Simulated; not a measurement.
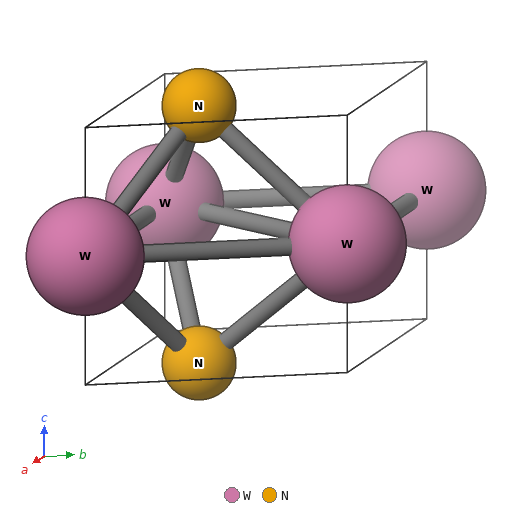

System: WN, space group P-6m2 (No. 187). The picture shows the conventional cell.

Structure:
```cif
data_structure
_symmetry_space_group_name_H-M 'P 1'
_symmetry_Int_Tables_number 1
_cell_length_a 2.8900
_cell_length_b 2.8900
_cell_length_c 2.8300
_cell_angle_alpha 90.000
_cell_angle_beta 90.000
_cell_angle_gamma 120.000
_cell_volume 20.47
loop_
_atom_site_label
_atom_site_type_symbol
_atom_site_fract_x
_atom_site_fract_y
_atom_site_fract_z
_atom_site_occupancy
W1 W 0.33333 0.66667 0.50000 1
N1 N 0.00000 0.00000 0.00000 1
```

Computed with an electronic-structure code: periodic Kohn-Sham DFT of a crystal at fixed atoms, scaled to the stated factor times the given cell; pressure positive in compression. Level: PBE.

- method: frozen-core PAW
- relativity: scalar
- k mesh: 16×16×14
- occupations: Fermi–Dirac
- smearing width: 0.05 eV
- wave cutoff: 420 eV
- PAW set: soft_2

V(given) is 10.23 Å³/atom.

Describe the result: the pressure against V/V(given). The V/V(given) takes the values 0.950, 0.975, 1.000, 1.025, 1.050.

The pressure falls from 27.7 GPa at V/V(given) 0.950 to −12.4 GPa at 1.050, and changes sign near 1.013. The volume at zero pressure from a fit of the pressures is 10.4 Å³/atom. The bulk modulus from that fit is 376 GPa.

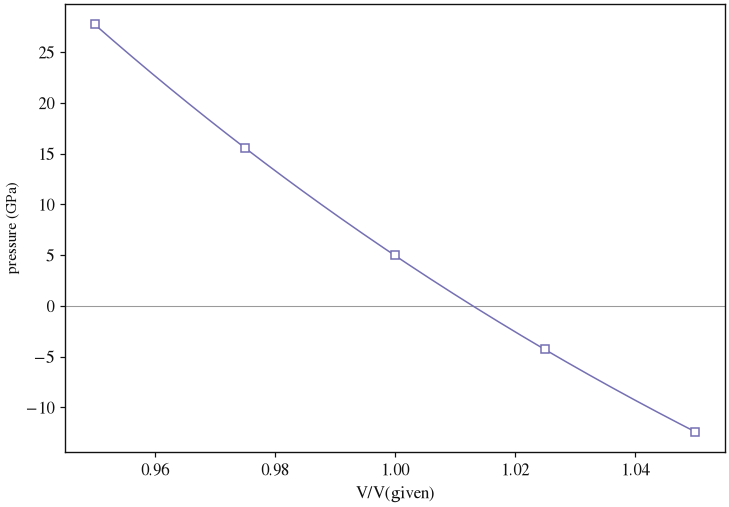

Caveats: field gradient without spin-orbit coupling on heavy atoms; no gap: field gradients move with the k mesh; no spin-orbit coupling on heavy atoms; the atomic fractions, and in a volume scan the shape, are frozen while scaling, which makes layered, chain and framework solids too stiff.

Timing: 5 timed runs behind this (inputs of 2 atoms) needed 7.5 to 36 s of wall time each (median 8.4 s), on one thread (processor not recorded). The program was a development build.
